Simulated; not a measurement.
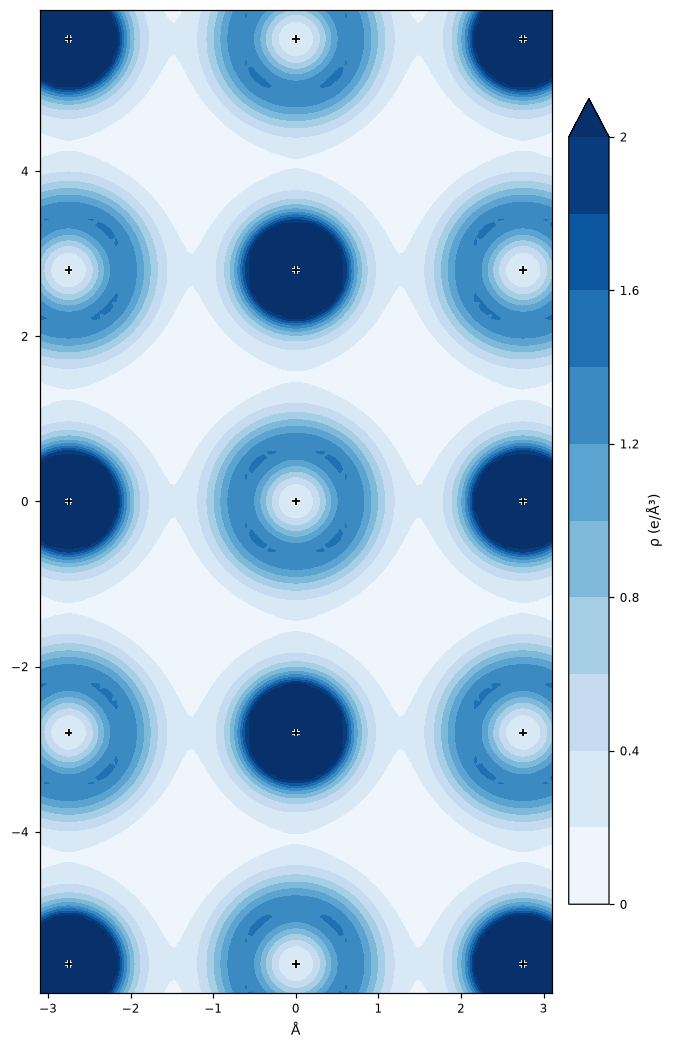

The valence pseudo-density on a plane through atoms (crosses mark nuclei in the plane).

These are results of DFT, r2SCAN, PAW with the program's default frozen-core files, scalar-relativistic; relaxation of cell and atoms, not measurements.

Candidates:
A. Rh, a = 3.80 Å, b = 3.80 Å, c = 3.80 Å, α = 90.00°, β = 90.00°, γ = 90.00°. Space group Fm-3m; computed without spin polarisation.
B. BaO, a = 3.96 Å, b = 3.96 Å, c = 5.50 Å, α = 90.00°, β = 90.00°, γ = 90.00°. Space group I4/mmm; changed on purpose from its base cell (in-plane strain +0.01, out-of-plane length and atoms relaxed by PAW).

Which system is this?

Answer. Candidate B: BaO on the (11̄0) plane of the conventional cell, which holds Ba and O. Ba–O (2.75 Å): ρ at the midpoint is about 0.23 e/Å³. Ba–O (2.80 Å): ρ at the midpoint is about 0.21 e/Å³.

Of two timed runs behind this (r2SCAN relaxation), the shorter took 7.4 s of wall time and the longer 15 s, on one thread of Arm Neoverse V2. The hosts were shared with other jobs. The program was a development build.
